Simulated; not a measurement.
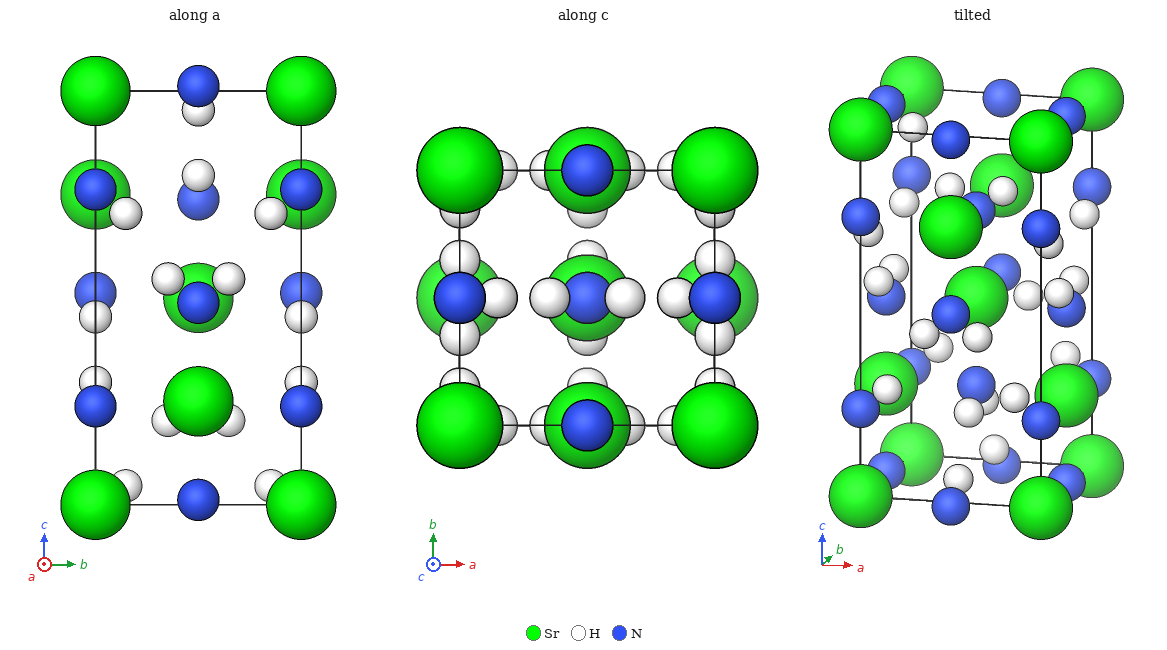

View along the a axis, along the c axis and slightly off an axis, drawn as a spheres-only model. Thin lines show the conventional unit cell, with boundary atoms drawn in all their periodic places.

Size of the cell: a = 5.467 Å, b = 5.467 Å, c = 10.996 Å, α = 90.00°, β = 90.00°, γ = 90.00°.

Determine the stoichiometry.

SrH4N2. The cell holds 4 Sr, 16 H, 8 N, counting shared atoms by their share.

Give the crystal system and centring.

Body-centred tetragonal.

It goes back to a structure listed in the Materials Project. Earlier steps of the study may have refined or changed the cell and positions. It was the input of a calculation with the program.

Timing: the run behind this (14 atoms in its input) needed 20 s (wall time) on one thread of Arm Neoverse V1. The host was shared with other jobs. The program was a development build.
